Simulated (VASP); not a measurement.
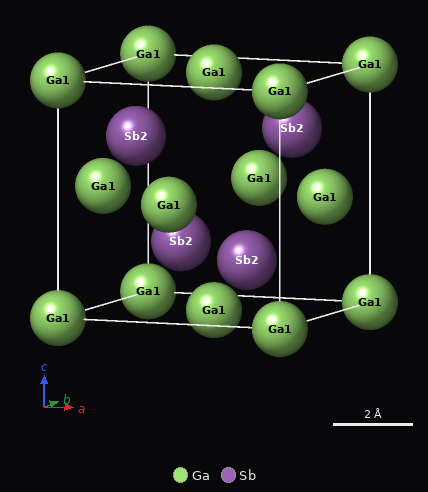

**Figure 1.** The input geometry (spheres-only view of the cell 4 times as large as that of the calculation, set on its symmetry axes, seen slightly off an axis; atoms are numbered from 1 in the order of the input).

# Electronic-structure run, with input and output: GaSb

System: GaSb (2 atoms in the cell).
Method: Kohn-Sham DFT of a periodic cell, PBE, VASP PAW PBE potentials, recommended, no spin polarisation (VASP 6.6.1).

The structure derives from an entry of the Crystallography Open Database.

OSZICAR
```
N       E                     dE             d eps       ncg     rms          rms(c)
DAV:   1     0.845860824924E+02    0.84586E+02   -0.85121E+03   520   0.136E+03
DAV:   2    -0.408541756057E+00   -0.84995E+02   -0.81877E+02   624   0.314E+02
DAV:   3    -0.724879038816E+01   -0.68402E+01   -0.68276E+01   624   0.663E+01
DAV:   4    -0.737417067692E+01   -0.12538E+00   -0.12537E+00   640   0.101E+01
DAV:   5    -0.737679698508E+01   -0.26263E-02   -0.26263E-02   664   0.135E+00    0.320E+00
DAV:   6    -0.733154071181E+01    0.45256E-01   -0.64347E-02   776   0.395E+00    0.192E+00
DAV:   7    -0.731811673955E+01    0.13424E-01   -0.39947E-02   576   0.158E+00    0.358E-01
DAV:   8    -0.731916471373E+01   -0.10480E-02   -0.45890E-03   688   0.771E-01    0.885E-02
DAV:   9    -0.731968157297E+01   -0.51686E-03   -0.70632E-04   600   0.222E-01    0.353E-02
DAV:  10    -0.731971370209E+01   -0.32129E-04   -0.40589E-05   672   0.440E-02    0.948E-03
DAV:  11    -0.731973590447E+01   -0.22202E-04   -0.29378E-05   576   0.316E-02    0.829E-03
DAV:  12    -0.731973650619E+01   -0.60171E-06   -0.14352E-06   640   0.861E-03
   1 F= -.73197365E+01 E0= -.73196636E+01  d E =-.145725E-03
       N       E                     dE             ncg
DAV:   1     0.327385668100E+03   -0.30962E+04      192
DAV:   2    -0.134006804319E+03   -0.46139E+03      232
DAV:   3    -0.167151698482E+03   -0.33145E+02      216
DAV:   4    -0.167725254757E+03   -0.57356E+00      288
DAV:   5    -0.167738539179E+03   -0.13284E-01      232
DAV:   6    -0.167739191765E+03   -0.65259E-03      320
DAV:   7    -0.167739193997E+03   -0.22317E-05      224
DAV:   8    -0.167739194044E+03   -0.47313E-07      240
```

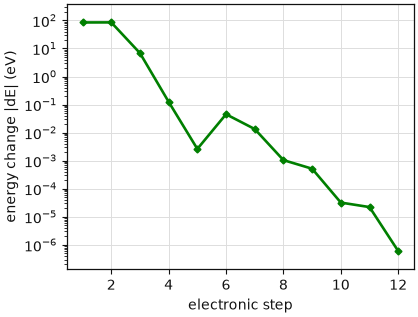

**Figure 2.** Convergence of the self-consistent field: energy change |dE| against the electronic step. It takes 12 electronic steps. The density is held fixed in the first few steps, and dE rises again when its update begins.

Parts of OUTCAR
```
SYSTEM = GaSb
   EDIFF = 1E-6
   ENCUT = 520
   GGA = PE
   ISIF = 2
   ISMEAR = 0
   LASPH = .True.
   LREAL = .False.
   NELM = 80
   PREC = Accurate

 ion  position               nearest neighbor table
   1  0.000  0.000  0.000-   2 2.65   2 2.65   2 2.65   2 2.65
   2  0.250  0.250  0.250-   1 2.65   1 2.65   1 2.65   1 2.65

  LATTYP: Found a face centered cubic cell.
 ALAT       =     6.1147954868

  Lattice vectors:

 A1 = (   0.0000000000,   3.0573977434,   3.0573977434)
 A2 = (   3.0573977434,   0.0000000000,   3.0573977434)
 A3 = (   3.0573977434,   3.0573977434,   0.0000000000)

Analysis of symmetry for initial positions (statically):
=====================================================================
 Subroutine PRICEL returns:
 Original cell was already a primitive cell.

 Routine SETGRP: Setting up the symmetry group for a
 face centered cubic supercell.

 Subroutine GETGRP returns: Found 24 space group operations
 (whereof 24 operations were pure point group operations)
 out of a pool of 48 trial point group operations.

The static configuration has the point symmetry T_d .

Analysis of symmetry for dynamics (positions and initial velocities):
=====================================================================
 Subroutine PRICEL returns:
 Original cell was already a primitive cell.

 Routine SETGRP: Setting up the symmetry group for a
 face centered cubic supercell.

 Subroutine GETGRP returns: Found 24 space group operations
 (whereof 24 operations were pure point group operations)
 out of a pool of 48 trial point group operations.

The dynamic configuration has the point symmetry T_d .

 Subroutine INISYM returns: Found 24 space group operations
 (whereof 24 operations are pure point group operations),
 and found     1 'primitive' translations

----------------------------------------------------------------------------------------

                                     Primitive cell

  volume of cell :      57.1592

  direct lattice vectors                    reciprocal lattice vectors
     0.000000000  3.057397743  3.057397743    -0.163537767  0.163537767  0.163537767
     3.057397743  0.000000000  3.057397743     0.163537767 -0.163537767  0.163537767
     3.057397743  3.057397743  0.000000000     0.163537767  0.163537767 -0.163537767

  length of vectors
     4.323813354  4.323813354  4.323813354     0.283255722  0.283255722  0.283255722

  position of ions in fractional coordinates (direct lattice)
     0.000000000  0.000000000  0.000000000
     0.250000000  0.250000000  0.250000000

  ion indices of the primitive-cell ions
   primitive index   ion index
                 1           1
                 2           2

----------------------------------------------------------------------------------------

 KPOINTS: k-points

Automatic generation of k-mesh.
 Grid dimensions read from file:
 generate k-points for:    6    6    6

 Generating k-lattice:

  Cartesian coordinates                     Fractional coordinates (reciprocal lattice)
    -0.027256295  0.027256295  0.027256295     0.166666667  0.000000000  0.000000000
     0.027256295 -0.027256295  0.027256295     0.000000000  0.166666667  0.000000000
     0.027256295  0.027256295 -0.027256295     0.000000000  0.000000000  0.166666667

  Length of vectors
     0.047209287  0.047209287  0.047209287

  Shift w.r.t. Gamma in fractional coordinates (k-lattice)
     0.000000000  0.000000000  0.000000000

 Subroutine IBZKPT returns following result:
 ===========================================

 Found     16 irreducible k-points:

 Following reciprocal coordinates:
            Coordinates               Weight
  0.000000  0.000000  0.000000      1.000000
  0.166667  0.000000  0.000000      8.000000
  0.333333  0.000000  0.000000      8.000000
  0.500000  0.000000  0.000000      4.000000
  0.166667  0.166667  0.000000      6.000000
  0.333333  0.166667  0.000000     24.000000
  0.500000  0.166667  0.000000     24.000000
 -0.333333  0.166667  0.000000     24.000000
 -0.166667  0.166667  0.000000     12.000000
  0.333333  0.333333  0.000000      6.000000
  0.500000  0.333333  0.000000     24.000000
 -0.333333  0.333333  0.000000     12.000000
  0.500000  0.500000  0.000000      3.000000
  0.500000  0.333333  0.166667     24.000000
 -0.333333  0.333333  0.166667     24.000000
 -0.333333  0.500000  0.166667     12.000000
   k-points           NKPTS =     16   k-points in BZ     NKDIM =     16   number of bands    NBANDS=     16
   number of dos      NEDOS =    301   number of ions     NIONS =      2
   total plane-waves  NPLWV =  32768
   dimension x,y,z NGX =    32 NGY =   32 NGZ =   32
   dimension x,y,z NGXF=    64 NGYF=   64 NGZF=   64
   ions per type =               1   1
   NGX,Y,Z   is equivalent  to a cutoff of  12.30, 12.30, 12.30 a.u.
   NGXF,Y,Z  is equivalent  to a cutoff of  24.61, 24.61, 24.61 a.u.
 SYSTEM =  GaSb
   PREC   = accura    normal or accurate (medium, high low for compatibility)
   ISTART =      0    job   : 0-new  1-cont  2-samecut
   ICHARG =      2    charge: 1-file 2-atom 10-const
   ISPIN  =      1    spin polarized calculation?
   LNONCOLLINEAR =      F non collinear calculations
   LSORBIT =      F    spin-orbit coupling
   LASPH  =      T    aspherical Exc in radial PAW
   ENCUT  =  520.0 eV  38.22 Ry    6.18 a.u.   8.04  8.04  8.04*2*pi/ulx,y,z
   NELM   =     80;   NELMIN=  2; NELMDL= -5     # of ELM steps
   EDIFF  = 0.1E-05   stopping-criterion for ELM
   LREAL  =      F    real-space projection
   EDIFFG = 0.1E-04   stopping-criterion for IOM
   NSW    =      0    number of steps for IOM
   IBRION =     -1    ionic relax: 0-MD 1-quasi-New 2-CG
   NFREE  =      0    steps in history (QN), initial steepest desc. (CG)
   ISIF   =      2    stress and relaxation
   ISYM   =      2    0-nonsym 1-usesym 2-fastsym
   POTIM  = 0.5000    time-step for ionic-motion
   TEBEG  =    0.0;   TEEND  =   0.0 temperature during run
   PSTRESS=    0.0 pullay stress
   NELECT =      18.0000    total number of electrons
   NUPDOWN=      -1.0000    fix difference up-down
   EMIN   =  10.00;   EMAX   =-10.00  energy-range for DOS
   EFERMI =   0.00;   METHOD = LEGACY
   ISMEAR =     0;   SIGMA  =   0.03  broadening in eV -4-tet -1-fermi 0-gaus
   EFERMI_NEDOS =   21; number of points for ismear=-14 and -15
   IALGO  =     38    algorithm
   IMIX   =      4    mixing-type and parameters
     AMIX     =   0.40;   BMIX     =  1.00
     AMIX_MAG =   1.60;   BMIX_MAG =  1.00
  volume/ion in A,a.u.               =      28.58       192.86
  Fermi-wavevector in a.u.,A,eV,Ry     =   1.113791  2.104760 16.878442  1.240531
  Thomas-Fermi vector in A             =   2.250379
   LORBIT       =      0    0 simple, 1 ext, 2 COOP (PROOUT), +10 PAW based schemes
   GGA     = PE    functional components
   LHFCALC =     F    Hartree Fock is set to
   AEXX    =    0.0000 exact exchange contribution
   IVDW    =     0    specifies the selected vdW correction
   LEPSILON=     F    determine dielectric tensor
   LRPA    =     F    only Hartree local field effects (RPA)
 non-spin polarized calculation
 Gauss-broadening in eV      SIGMA  =   0.03
  energy-cutoff  :      520.00
  volume of cell :       57.16
 maximum number of plane-waves:      1572
   NGX = 17   NGY = 17   NGZ = 17

 number of electron      17.9999985 magnetization

 Free energy of the ion-electron system (eV)
  ---------------------------------------------------
  ext. energy  EPLUGINS =         0.00000000
  ---------------------------------------------------
  free energy    TOTEN  =        -7.31973651 eV

  energy without entropy =       -7.31959078  energy(sigma->0) =       -7.31966364

 E-fermi :   4.9242     XC(G=0):  -9.0905     alpha+bet :-10.1002

 val. band max:        4.8940862981   @ k =   0.0000   0.0000   0.0000
 cond. band min:       4.9396954931   @ k =   0.0000   0.0000   0.0000
 fundamental gap:      0.0456091950
 Fermi energy:         4.9242295449

 k-point     1 :       0.0000    0.0000    0.0000
  band No.  band energies     occupation
      1     -10.1537      2.00000
      2     -10.1537      2.00000
      3     -10.1537      2.00000
      4     -10.1040      2.00000
      5     -10.1040      2.00000
      6      -6.5935      2.00000
      7       4.8941      1.84470
      8       4.8941      1.84467
      9       4.8941      1.84467
     10       4.9397      0.46596
     11       7.6646      0.00000
     12       7.6646      0.00000
     13       7.6646      0.00000
     14      10.7034      0.00000
     15      13.4851      0.00000
     16      13.4851      0.00000

 k-point     2 :       0.1667    0.0000    0.0000
  band No.  band energies     occupation
      1     -10.1608      2.00000
      2     -10.1507      2.00000
      3     -10.1507      2.00000
      4     -10.1043      2.00000
      5     -10.1043      2.00000
      6      -6.3110      2.00000
      7       2.1881      2.00000
      8       4.4897      2.00000
      9       4.4897      2.00000
     10       5.9083      0.00000
     11       8.2076      0.00000
     12       8.2076      0.00000
     13       8.8500      0.00000
     14      11.9378      0.00000
     15      12.4960      0.00000
     16      12.4960      0.00000

 k-point     3 :       0.3333    0.0000    0.0000
  band No.  band energies     occupation
      1     -10.1746      2.00000
      2     -10.1453      2.00000
      3     -10.1453      2.00000
      4     -10.1042      2.00000
      5     -10.1042      2.00000
      6      -5.5576      2.00000
      7      -0.2889      2.00000
      8       3.9449      2.00000
      9       3.9449      2.00000
     10       5.4884      0.00000
     11       8.6558      0.00000
     12       8.6559      0.00000
     13      11.3385      0.00000
     14      11.9407      0.00000
     15      12.9990      0.00000
     16      12.9990      0.00000

 k-point     4 :       0.5000    0.0000    0.0000
  band No.  band energies     occupation
      1     -10.1814      2.00000
      2     -10.1430      2.00000
      3     -10.1430      2.00000
      4     -10.1037      2.00000
      5     -10.1037      2.00000
      6      -4.9641      2.00000
      7      -1.4820      2.00000
      8       3.7359      2.00000
      9       3.7359      2.00000
     10       5.2982      0.00000
     11       8.6374      0.00000
     12       8.6374      0.00000
     13      11.3596      0.00000
     14      14.2693      0.00000
     15      14.7900      0.00000
     16      14.7900      0.00000

 k-point     5 :       0.1667    0.1667    0.0000
  band No.  band energies     occupation
      1     -10.1662      2.00000
      2     -10.1477      2.00000
      3     -10.1477      2.00000
      4     -10.1065      2.00000
      5     -10.1030      2.00000
      6      -6.2145      2.00000
      7       2.1524      2.00000
      8       3.8655      2.00000
      9       3.8655      2.00000
     10       6.5493      0.00000
     11       7.5776      0.00000
     12       9.1744      0.00000
     13       9.1744      0.00000
     14      11.2322      0.00000
     15      12.4606      0.00000
     16      13.8411      0.00000

 [... the levels of 10 k-points are left out ...]

 k-point    16 :      -0.3333    0.5000    0.1667
  band No.  band energies     occupation
      1     -10.1939      2.00000
      2     -10.1348      2.00000
      3     -10.1304      2.00000
      4     -10.1119      2.00000
      5     -10.1023      2.00000
      6      -4.0966      2.00000
      7      -1.8337      2.00000
      8       1.7023      2.00000
      9       1.8757      2.00000
     10       7.4541      0.00000
     11       7.7250      0.00000
     12      10.9550      0.00000
     13      11.0190      0.00000
     14      14.8329      0.00000
     15      14.9306      0.00000
     16      16.2684      0.00000

------------------------ aborting loop because EDIFF is reached ----------------------------------------

  FORCE on cell =-STRESS in cart. coord.  units (eV):
  Direction    XX          YY          ZZ          XY          YZ          ZX
  --------------------------------------------------------------------------------------
  -------------------------------------------------------------------------------------
  Total        0.8841872      0.8841872      0.8841872     -0.0000000      0.0000000     -0.0000000
  in kB       24.7838619     24.7838619     24.7838619     -0.0000000      0.0000000     -0.0000000
  external PRESSURE =      24.7838619 kB  Pullay stress =       0.0000000 kB

 VOLUME and BASIS-vectors are now :
 -----------------------------------------------------------------------------
  energy-cutoff  :      520.00
  volume of cell :       57.16
      direct lattice vectors                 reciprocal lattice vectors
     0.000000000  3.057397743  3.057397743    -0.163537767  0.163537767  0.163537767
     3.057397743  0.000000000  3.057397743     0.163537767 -0.163537767  0.163537767
     3.057397743  3.057397743  0.000000000     0.163537767  0.163537767 -0.163537767

 POSITION                                       TOTAL-FORCE (eV/Angst)
 -----------------------------------------------------------------------------------
      0.00000      0.00000      0.00000        -0.000000     -0.000000     -0.000000
      1.52870      1.52870      1.52870         0.000000      0.000000      0.000000
 -----------------------------------------------------------------------------------
    total drift:                                0.000002      0.000002      0.000002

  FREE ENERGIE OF THE ION-ELECTRON SYSTEM (eV)
  ---------------------------------------------------
  free  energy   TOTEN  =        -7.3197365062 eV

  energy  without entropy=       -7.3195907809  energy(sigma->0) =       -7.31966364
```

CONTCAR
```
GaSb
   1.00000000000000
     0.0000000000000000    3.0573977434000001    3.0573977434000001
     3.0573977434000001    0.0000000000000000    3.0573977434000001
     3.0573977434000001    3.0573977434000001    0.0000000000000000
  Ga              Sb
     1     1
Direct
     0.0000000000000000    0.0000000000000000    0.0000000000000000
     0.2500000000000000    0.2500000000000000    0.2500000000000000

  0.00000000E+00  0.00000000E+00  0.00000000E+00
  0.00000000E+00  0.00000000E+00  0.00000000E+00
```

The run was set up as follows.

INCAR
```
SYSTEM = GaSb
ALGO = Normal ; EDIFF = 1E-6
ENCUT = 520 ; GGA = PE
ISIF = 2 ; ISMEAR = 0
KPAR = 4 ; LASPH = .True.
LCHARG = .False. ; LREAL = .False.
LWAVE = .False. ; NBANDS = 16
NELM = 80 ; PREC = Accurate
SIGMA = 0.03
```

KPOINTS
```
k-points
0
Gamma
  6 6 6
  0 0 0
```

KPOINTS_OPT
```
explicit points
6
Reciprocal
 0.0000000000  0.0000000000  0.0000000000 1
 0.3750000000  0.3750000000  0.7500000000 1
 0.5000000000  0.5000000000  0.5000000000 1
 0.6250000000  0.2500000000  0.6250000000 1
 0.5000000000  0.2500000000  0.7500000000 1
 0.5000000000  0.0000000000  0.5000000000 1
```

POSCAR
```
GaSb                                    
1.0
   -0.0000000000      3.0573977434      3.0573977434
    3.0573977434      0.0000000000      3.0573977434
    3.0573977434      3.0573977434      0.0000000000
  Ga              Sb            
     1     1
Direct
     1.0000000000000000    0.0000000000000000    0.0000000000000000
     0.2500000000000000    0.2500000000000000    0.2500000000000000
```

Launch command:
```bash
cat potpaw_PBE.64/Ga_d/POTCAR potpaw_PBE.64/Sb/POTCAR > POTCAR
mpirun -np 4 vasp_std > vasp.out
```

Results in brief

| quantity | value |
| --- | --- |
| outcome | converged |
| space group (tolerance 0.01 Å) | F-43m (216) |
| electrons treated | 18 |
| free energy | −7.3197 eV |
| Fermi energy of the self-consistent step | 4.924 eV |
| gap on the k-point mesh | 0.05 eV |
| gap on the band path | 0.05 eV |
| pressure | 2.48 GPa |
| largest force (length of the vector) | under 0.001 eV/Å |
| hardware | 4 threads of Intel Xeon (Granite Rapids), 192 GiB of memory available, shared host |
| wall time | 5.6 s (CPU time 19 s) |
| peak memory | 0.18 GiB |
